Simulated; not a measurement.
**Geometry relaxation of ZnSi₃₁ (charge −1) (part 3 of 3)**

Continued. System: ZnSi₃₁ (defect cell, 32 atoms in the cell, total charge −1). Method: DFT LDA, scalar-relativistic, plane waves, PAW, spin-polarised; cutoff 420 eV, 3×3×3 k-mesh, Gaussian smearing of 0.02 eV, collinear spins. The structure derives from a Materials Project entry. It belongs to a series of runs on one base structure; here: Zn on a Si site (a), charge -1, atoms relaxed at the host's cell.

### Output, continued
```
  k-point 13 ↓: bands = ["-5.3488", "-4.7143", "-4.6497", "-4.6494", "-4.4671", "-3.9037", "-3.5832", "-3.5799", "-3.5794", "-3.2589", "-2.3457", "-2.3076", "-2.3075", "-2.0395", "-1.5863", "-1.5861", "-1.5566", "-1.3100", "-0.9308", "-0.9303", "-0.8433", "-0.8266", "-0.7102", "-0.6714", "-0.6700", "-0.6481", "-0.6081", "-0.4706", "-0.3425", "-0.3414", "0.3961", "1.3305", "1.8914", "1.9594", "1.9597", "1.9897", "2.2414", "2.3542", "2.3550", "2.5176", "2.5644", "2.5652", "2.5903", "2.7805", "3.0352", "3.1659", "3.1661", "3.2296", "3.7548", "3.7556", "3.8185", "3.9375", "4.0058", "4.0079", "4.2498", "4.3424", "4.3899", "4.3906", "4.5135", "4.5256", "4.6289", "4.6294", "4.9633", "4.9674", "4.9684", "4.9948", "5.4647", "5.7765", "5.7800", "6.9073", "7.8519", "7.9053", "7.9919", "8.0180", "8.0188", "8.1127", "8.2980", "8.2983", "8.3757", "8.7181", "8.8912", "8.9337", "8.9344", "8.9994", "9.4607", "9.5381", "9.5383", "9.5502", "9.5539", "9.5544", "9.5760", "9.6352", "9.6731", "9.6818", "9.6828", "9.7392", "10.0039", "10.0050", "10.0502", "10.0997", "10.5300"]
--- Relaxed structure (4 steps of the walk, 4 accepted, 0 SCFs on fresh bases) ---
  F+E_penalty+E_count = -22106.68149308 eV   max|allowed force component| = 9.303e-3 eV/Å
  atoms:
    - { symbol: Zn, position: [0.25052568111352874, 0.751187851703002, 0.7507166864520571] }
    - { symbol: Si, position: [-0.0016589731014260423, 0.7510460472946308, -0.001979043568720973] }
    - { symbol: Si, position: [0.49795603514125986, 0.49884469008445914, 0.750550427305197] }
    - { symbol: Si, position: [0.2503264253357423, 0.4989591308814655, -0.0019370297583009566] }
    - { symbol: Si, position: [0.002753356456150033, 0.5033935506009795, 0.2508218733451893] }
    - { symbol: Si, position: [0.7504643799832447, 0.7511467979137828, 0.25063490859949406] }
    - { symbol: Si, position: [0.4978563808066411, 0.7510529180761424, 0.4985079635134232] }
    - { symbol: Si, position: [-0.0018043144891662921, -0.0013988867532854221, 0.7505392247625315] }
    - { symbol: Si, position: [0.750502556160126, 0.25113890951674034, 0.7506721396701511] }
    - { symbol: Si, position: [0.5023042815026504, 0.2505726083588257, 0.0025130120013153873] }
    - { symbol: Si, position: [0.25042091348914397, 0.25110306926069426, 0.2506203579897268] }
    - { symbol: Si, position: [0.0028573556753986318, 0.25158812462083324, 0.5029983483140928] }
    - { symbol: Si, position: [0.750780642599516, 0.5033974905388754, 0.502888533831563] }
    - { symbol: Si, position: [0.7498540739840394, 0.003018586071575069, 0.002528868220244007] }
    - { symbol: Si, position: [0.5024958201689049, 0.0031962540031003767, 0.25037111900673575] }
    - { symbol: Si, position: [0.2503059608879332, -0.0014816032988813482, 0.4984495980128654] }
    - { symbol: Si, position: [0.250152935707987, 0.7508763479582634, 0.5029725550481416] }
    - { symbol: Si, position: [0.0028174505979608445, 0.7510563552682209, 0.7504501373983524] }
    - { symbol: Si, position: [0.49921630702106357, 0.5012467761998094, 0.50076190045296] }
    - { symbol: Si, position: [0.2504600753603288, 0.5035826234843506, 0.7505830518884716] }
    - { symbol: Si, position: [0.0005381177623966504, 0.501239453375282, -0.0006417178203055873] }
    - { symbol: Si, position: [0.7489747403183746, 0.7510106698668735, 0.0003716250659688981] }
    - { symbol: Si, position: [0.5001939383747293, 0.7509824005703273, 0.2491531107842102] }
    - { symbol: Si, position: [0.0005677807799349122, 1.9651963009681417e-6, 0.5007853548025079] }
    - { symbol: Si, position: [0.75179237562335, 0.2524213284217129, 0.5019273998974422] }
    - { symbol: Si, position: [0.5002137949568548, 0.24950093302885368, 0.7504672429641775] }
    - { symbol: Si, position: [0.2502699625533953, 0.2496308011076684, 0.00039151025315961065] }
    - { symbol: Si, position: [0.0015420999450931594, 0.2523556239318839, 0.25186619950059863] }
    - { symbol: Si, position: [0.7516712419710634, 0.5022416728687012, 0.2517997138454456] }
    - { symbol: Si, position: [0.7488553586896435, 0.000864259197539353, 0.7505351465062527] }
    - { symbol: Si, position: [0.4978856315066781, -0.0013901931290907499, -0.0016920861352760497] }
    - { symbol: Si, position: [0.2502933385174586, 0.0008717690803633096, 0.24913721775032724] }
--- Löwdin populations: 32 sites ---
  site symbol       q [e]    m [muB]
     0     Zn     10.7260     0.0000
     1     Si      3.9753     0.0000
     2     Si      3.9753     0.0000
     3     Si      3.9753     0.0000
     4     Si      3.9753     0.0000
     5     Si      3.9893     0.0000
     6     Si      3.9753     0.0000
     7     Si      3.9753     0.0000
     8     Si      3.9892     0.0000
     9     Si      3.9753     0.0000
    10     Si      3.9892     0.0000
    11     Si      3.9753     0.0000
    12     Si      3.9754     0.0000
    13     Si      3.9753     0.0000
    14     Si      3.9753     0.0000
    15     Si      3.9753     0.0000
    16     Si      4.3483     0.0000
    17     Si      4.3476     0.0000
    18     Si      3.9837     0.0000
    19     Si      4.3480     0.0000
    20     Si      3.9837     0.0000
    21     Si      3.9837     0.0000
    22     Si      3.9837     0.0000
    23     Si      3.9837     0.0000
    24     Si      3.9837     0.0000
    25     Si      3.9837     0.0000
    26     Si      3.9837     0.0000
    27     Si      3.9837     0.0000
    28     Si      3.9837     0.0000
    29     Si      3.9836     0.0000
    30     Si      4.3483     0.0000
    31     Si      3.9837     0.0000
  spilling = 0.010263 (of n_electrons = 137.000000)
```

### Trajectory as extended XYZ (Å, eV, eV/Å), 4 frames, from step=1 to step=4
```
32
Lattice="-5.4019 -5.4019 5.4019 5.4019 -5.4019 -5.4019 5.4019 5.4019 5.4019" Properties=species:S:1:pos:R:3:forces:R:3 step=1 energy=-22106.59511
Zn    6.7774   -1.3756    1.3739   -0.0197   0.0106  -0.1540
Si    4.0422   -4.0753   -4.0634   -0.1019  -0.0704  -0.3030
Si    4.0414   -1.3459    4.0725   -0.0092   0.0764   0.0305
Si    1.3457   -4.0597   -1.3435   -0.1340  -0.0017   0.0095
Si    4.0415   -1.3620   -1.3724   -0.0261  -0.0729  -0.0317
Si    1.3557   -6.7559    1.3498    0.0027  -0.0065   0.0013
Si    4.0710   -4.0347    1.3386    0.0143  -0.0036  -0.2305
Si    4.0717    4.0561    4.0294   -0.0743   0.1480   0.0231
Si    1.3557   -1.3540    6.7518    0.0033  -0.0133   0.0040
Si   -1.3597   -4.0345    1.3614    0.1862  -0.1559   0.0668
Si    1.3556   -1.3540    1.3500   -0.0001  -0.0039   0.0005
Si    4.0709    1.3266    1.3615    0.0393  -0.0566   0.2378
Si    1.3654   -4.0598    4.0433   -0.0674   0.1966  -0.2086
Si   -4.0366   -4.0501    4.0585    0.2312   0.0604  -0.0644
Si   -1.3302   -1.3620    4.0724    0.1706   0.0160   0.1352
Si    1.3458    1.3518    4.0435   -0.1020  -0.0427  -0.0628
Si    5.4040   -2.6848   -0.0457    0.1887   0.0989   0.4927
Si    8.0806   -0.0118   -0.0589    0.2181  -0.2933   0.6678
Si    2.7126   -2.6963    2.6956   -0.0812  -0.0041   0.0091
Si    5.4125   -0.0379    2.7356    0.1038   0.0524  -0.3676
Si    2.6907   -2.7204   -2.7151    0.0247   0.0722   0.0177
Si    0.0018   -8.1080    0.0034   -0.0094  -0.0092   0.1170
Si    2.7094   -5.4037    0.0032   -0.0026   0.0130   0.1245
Si    2.7094    2.6958    2.6966    0.0320  -0.0182  -0.1209
Si    0.0206   -2.7205    5.4150   -0.0112   0.0846   0.0000
Si    2.6907    0.0125    5.4151   -0.0039  -0.0572  -0.0128
Si   -0.0013   -2.6962    0.0042    0.0809  -0.0002  -0.0136
Si    2.7125   -0.0117    0.0044   -0.0863   0.0129  -0.0093
Si    0.0019   -5.4038    2.6965   -0.0105   0.0009  -0.1367
Si    0.0206    0.0123    8.0888   -0.0063  -0.0511   0.0127
Si   -2.6411   -2.6934    2.7398   -0.6324   0.0090  -0.2379
Si   -0.0012   -0.0116    2.6956    0.0826   0.0087   0.0036
32
Lattice="-5.4019 -5.4019 5.4019 5.4019 -5.4019 -5.4019 5.4019 5.4019 5.4019" Properties=species:S:1:pos:R:3:forces:R:3 step=2 energy=-22106.66958
Zn    6.7672   -1.3658    1.3653   -0.0079   0.0110  -0.0849
Si    4.0494   -4.0661   -4.0726   -0.0326  -0.0225  -0.0986
Si    4.0515   -1.3309    4.0602   -0.0125  -0.0035   0.0086
Si    1.3349   -4.0587   -1.3493   -0.0338   0.0051   0.0045
Si    4.0539   -1.3746   -1.3587   -0.0188  -0.0028  -0.0196
Si    1.3582   -6.7593    1.3491   -0.0003   0.0017   0.0050
Si    4.0641   -4.0461    1.3291    0.0022   0.0043  -0.0750
Si    4.0613    4.0698    4.0416   -0.0149   0.0258   0.0094
Si    1.3580   -1.3548    6.7537   -0.0002  -0.0020   0.0000
Si   -1.3499   -4.0466    1.3683    0.0585  -0.0547   0.0283
Si    1.3565   -1.3554    1.3498    0.0013  -0.0010   0.0026
Si    4.0652    1.3348    1.3667    0.0147  -0.0097   0.0879
Si    1.3772   -4.0607    4.0485   -0.0345   0.0795  -0.0769
Si   -4.0268   -4.0513    4.0537    0.0772   0.0141  -0.0204
Si   -1.3382   -1.3757    4.0602    0.0634   0.0309   0.0539
Si    1.3345    1.3521    4.0463   -0.0231  -0.0254  -0.0168
Si    5.4153   -2.6868   -0.0085    0.0861   0.0400   0.1839
Si    8.0900   -0.0175   -0.0127    0.0494  -0.1115   0.2420
Si    2.7155   -2.6961    2.6942   -0.0174  -0.0124   0.0230
Si    5.4171   -0.0253    2.7043    0.0496   0.0141  -0.1270
Si    2.6969   -2.7170   -2.7112    0.0140   0.0130   0.0229
Si    0.0072   -8.1027   -0.0031   -0.0084  -0.0032   0.0181
Si    2.7026   -5.4099   -0.0034    0.0127   0.0048   0.0165
Si    2.7073    2.6988    2.7012    0.0037  -0.0024  -0.0218
Si    0.0202   -2.7163    5.4136   -0.0178   0.0117  -0.0301
Si    2.6917    0.0105    5.4122    0.0210  -0.0141  -0.0244
Si   -0.0026   -2.6947    0.0047    0.0217  -0.0114  -0.0207
Si    2.7134   -0.0132    0.0052   -0.0211   0.0100  -0.0237
Si    0.0106   -5.4117    2.7002   -0.0111   0.0106  -0.0180
Si    0.0183    0.0093    8.0906   -0.0181  -0.0147   0.0222
Si   -2.6807   -2.6936    2.7097   -0.2246   0.0037  -0.0940
Si   -0.0023   -0.0131    2.6923    0.0213   0.0109   0.0229
32
Lattice="-5.4019 -5.4019 5.4019 5.4019 -5.4019 -5.4019 5.4019 5.4019 5.4019" Properties=species:S:1:pos:R:3:forces:R:3 step=3 energy=-22106.68149
Zn    6.7599   -1.3559    1.3508   -0.0017   0.0032  -0.0030
Si    4.0554   -4.0588   -4.0768    0.0040   0.0040  -0.0001
Si    4.0592   -1.3302    4.0496    0.0018  -0.0057  -0.0021
Si    1.3326   -4.0581   -1.3536    0.0025  -0.0005   0.0030
Si    4.0594   -1.3793   -1.3495    0.0027   0.0071  -0.0020
Si    1.3576   -6.7577    1.3502   -0.0006   0.0010  -0.0029
Si    4.0607   -4.0536    1.3252   -0.0039   0.0025  -0.0002
Si    4.0566    4.0717    4.0522   -0.0002  -0.0044  -0.0012
Si    1.3576   -1.3557    6.7526   -0.0008   0.0063  -0.0013
Si   -1.3463   -4.0534    1.3734    0.0030  -0.0019  -0.0011
Si    1.3575   -1.3554    1.3502   -0.0005   0.0020  -0.0015
Si    4.0608    1.3427    1.3735   -0.0017   0.0050   0.0002
Si    1.3802   -4.0584    4.0529    0.0025   0.0016  -0.0030
Si   -4.0207   -4.0533    4.0480    0.0006  -0.0005   0.0060
Si   -1.3447   -1.3792    4.0497   -0.0023   0.0093   0.0015
Si    1.3325    1.3485    4.0527    0.0017   0.0004  -0.0023
Si    5.4219   -2.6905    0.0121    0.0031  -0.0045   0.0052
Si    8.0958   -0.0185    0.0119   -0.0045  -0.0014   0.0036
Si    2.7161   -2.6994    2.6941    0.0007   0.0005   0.0004
Si    5.4220   -0.0187    2.6873    0.0022  -0.0021  -0.0022
Si    2.7013   -2.7140   -2.7082   -0.0017  -0.0059  -0.0007
Si    0.0130   -8.1008   -0.0090    0.0002   0.0009   0.0011
Si    2.7007   -5.4129   -0.0088    0.0026  -0.0030  -0.0012
Si    2.7022    2.7021    2.7083   -0.0035   0.0033   0.0029
Si    0.0138   -2.7133    5.4090   -0.0006  -0.0079  -0.0032
Si    2.6996    0.0041    5.4083    0.0026   0.0027   0.0008
Si   -0.0013   -2.6983    0.0056   -0.0022  -0.0010   0.0021
Si    2.7154   -0.0110    0.0057   -0.0016  -0.0021  -0.0013
Si    0.0128   -5.4134    2.7076   -0.0004   0.0002   0.0038
Si    0.0137    0.0044    8.0950   -0.0001  -0.0022   0.0004
Si   -2.7062   -2.6912    2.6879   -0.0040  -0.0036  -0.0045
Si   -0.0015   -0.0110    2.6932   -0.0001  -0.0032   0.0030
32
Lattice="-5.4019 -5.4019 5.4019 5.4019 -5.4019 -5.4019 5.4019 5.4019 5.4019" Properties=species:S:1:pos:R:3:forces:R:3 step=4 energy=-22106.68149
Zn    6.7599   -1.3559    1.3508   -0.0017   0.0032  -0.0030
Si    4.0554   -4.0588   -4.0768    0.0040   0.0040  -0.0001
Si    4.0592   -1.3302    4.0496    0.0018  -0.0057  -0.0021
Si    1.3326   -4.0581   -1.3536    0.0025  -0.0005   0.0030
Si    4.0594   -1.3793   -1.3495    0.0028   0.0071  -0.0020
Si    1.3576   -6.7577    1.3502   -0.0006   0.0010  -0.0029
Si    4.0607   -4.0536    1.3252   -0.0039   0.0025  -0.0002
Si    4.0566    4.0717    4.0522   -0.0002  -0.0044  -0.0012
Si    1.3576   -1.3557    6.7526   -0.0008   0.0063  -0.0013
Si   -1.3463   -4.0534    1.3734    0.0030  -0.0019  -0.0010
Si    1.3575   -1.3554    1.3502   -0.0005   0.0020  -0.0015
Si    4.0608    1.3427    1.3735   -0.0016   0.0050   0.0002
Si    1.3802   -4.0584    4.0529    0.0025   0.0016  -0.0030
Si   -4.0207   -4.0533    4.0480    0.0006  -0.0005   0.0060
Si   -1.3447   -1.3792    4.0497   -0.0023   0.0093   0.0015
Si    1.3325    1.3485    4.0527    0.0017   0.0004  -0.0023
Si    5.4219   -2.6905    0.0121    0.0031  -0.0044   0.0053
Si    8.0958   -0.0185    0.0119   -0.0045  -0.0014   0.0036
Si    2.7161   -2.6994    2.6941    0.0007   0.0005   0.0004
Si    5.4220   -0.0187    2.6873    0.0022  -0.0021  -0.0022
Si    2.7013   -2.7140   -2.7082   -0.0017  -0.0059  -0.0007
Si    0.0130   -8.1008   -0.0090    0.0002   0.0009   0.0011
Si    2.7007   -5.4129   -0.0088    0.0026  -0.0030  -0.0012
Si    2.7022    2.7021    2.7083   -0.0035   0.0033   0.0029
Si    0.0138   -2.7133    5.4090   -0.0007  -0.0079  -0.0032
Si    2.6996    0.0041    5.4083    0.0026   0.0027   0.0009
Si   -0.0013   -2.6983    0.0056   -0.0022  -0.0010   0.0021
Si    2.7154   -0.0110    0.0057   -0.0016  -0.0021  -0.0013
Si    0.0128   -5.4134    2.7076   -0.0005   0.0002   0.0038
Si    0.0137    0.0044    8.0950    0.0000  -0.0022   0.0004
Si   -2.7062   -2.6912    2.6879   -0.0040  -0.0036  -0.0045
Si   -0.0015   -0.0110    2.6932   -0.0001  -0.0032   0.0030
```

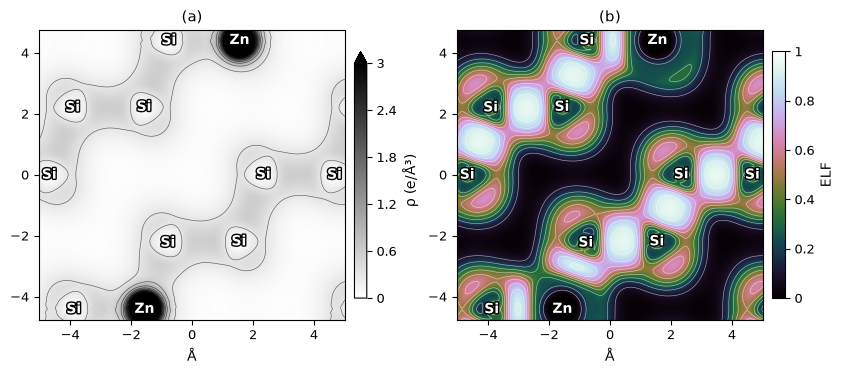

Fig. 1: (a) valence pseudo-density; (b) ELF on the (011̄) plane of the calculation cell. Atoms in the plane: Zn and Si. Zn–Si (2.32 Å): ρ is about 0.5 e/Å³ halfway; the ELF is about 0.65 at the midpoint. Away from the nuclei the density in this plane falls to 0.007 e/Å³ at its lowest. The fields are those of the smooth PAW valence density.

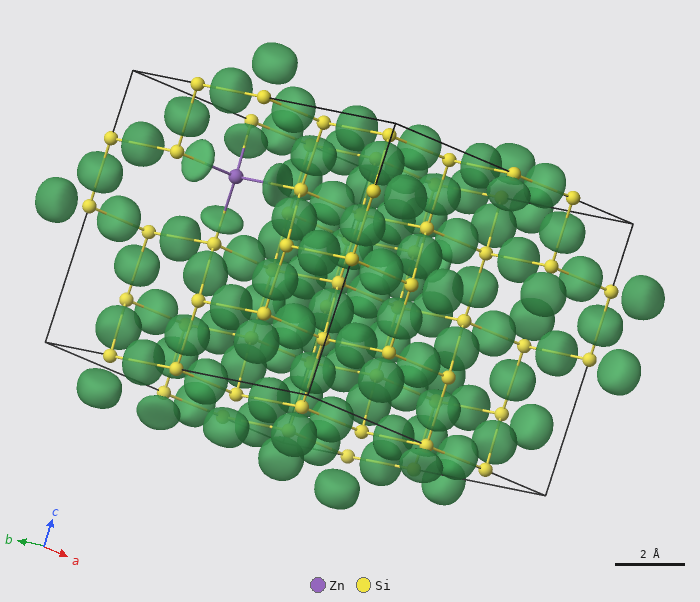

Fig. 2: Isosurface of the electron localisation function at 0.8 (green), seen at an oblique angle. Core shells and regions of very low density are left out. Sticks mark near contacts. The outline is the calculation cell. The ELF exceeds this value in 60 regions between bonded Si–Si atoms (shared pairs) and four lobes of the valence shell of Si pointing towards Zn, counted in one cell of 32 atoms.  Values along some short contacts: Zn–Si (2.32 Å): the ELF is about 0.65 at the midpoint. Si–Si (2.33 Å): the ELF peaks at about 0.95 between the atoms, as expected for localised, shared-pair bonding.

Cost: the LDA relaxation behind this (32 atoms in its input) needed 6.8 min on 4 threads of Intel Xeon at 2.1 GHz (Emerald Rapids), with a peak memory of 2.4 GiB. Launch command: `dft run input.yaml --threads 4 --pin off --max-ram 8192MiB --backend cpu --events-out ev --progress --plain --runs-dir out`. The machine was shared with other jobs. The program was a development build.
